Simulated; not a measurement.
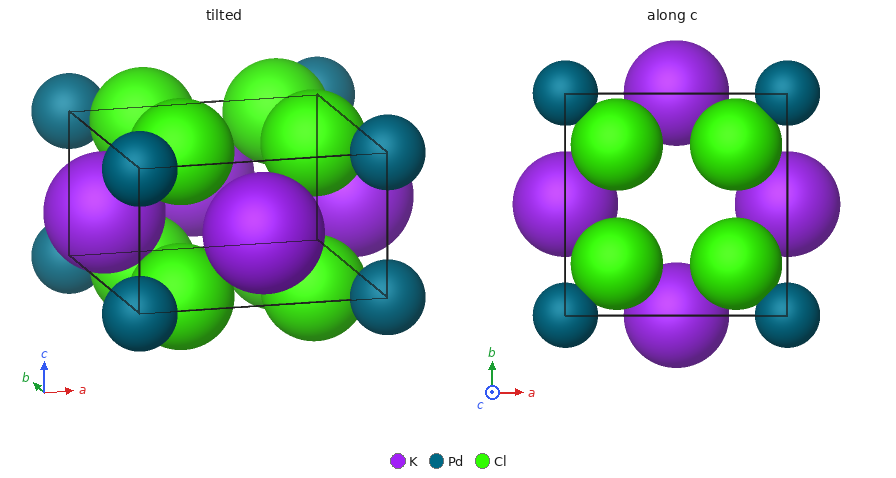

The structure above is drawn in space-filling style and viewed slightly off an axis and along the c axis. The wireframe shows the conventional unit cell.

K2PdCl4, space group P4/mmm (No. 123), a = 7.074 Å, b = 7.074 Å, c = 4.090 Å, α = 90.00°, β = 90.00°, γ = 90.00°. The structure was taken from a structure as deposited in the Crystallography Open Database. Earlier steps of the study may have refined or changed the cell and positions. A calculation with the program used it as input.

This one geometry was computed with an electronic-structure code (DFT, plane waves, PAW) at five levels of theory: PBE with spin-orbit coupling, r2SCAN, PBE0, PBE and HSE06. It was relaxed beforehand with r2SCAN.

How does the band gap change with the level of theory?

Answer. PBE with spin-orbit coupling: a gap of 1.39 eV, indirect; PBE: a gap of 1.44 eV, indirect; r2SCAN: a gap of 1.72 eV, indirect; HSE06: a gap of 3.15 eV, indirect; PBE0: a gap of 3.92 eV, indirect.

Collect the results in a table.

Answer.
| level | cutoff (eV) | k-mesh of the run's cell | gap (eV) | pressure (GPa) |
| --- | --- | --- | --- | --- |
| PBE with spin-orbit coupling | 420 | 4×4×6 | 1.39 | 1.0 |
| r2SCAN | 500 | 4×4×6 | 1.72 | 0.0 |
| PBE0 | 420 | 2×2×4 | 3.92 | 0.2 |
| PBE | 420 | 4×4×6 | 1.44 | 1.0 |
| HSE06 | 420 | 2×2×4 | 3.15 | 0.3 |

Gaps are taken on the k-mesh, the band path or extra points of each run.

Run times: 5 timed runs behind this (inputs of 7 atoms) took 11 to 91 s of wall time each (median 13 s), on 2 threads of AMD EPYC 7R13 (Zen 3), plus one NVIDIA H100 GPU for 3 of the runs. Among them: PBE band structure, 11 s on 2 threads; PBE0 single point, 91 s on one NVIDIA H100 GPU, with 2 threads. Each time covers all that its run computed. The hosts were shared, so the times are rough. The program was a development build.
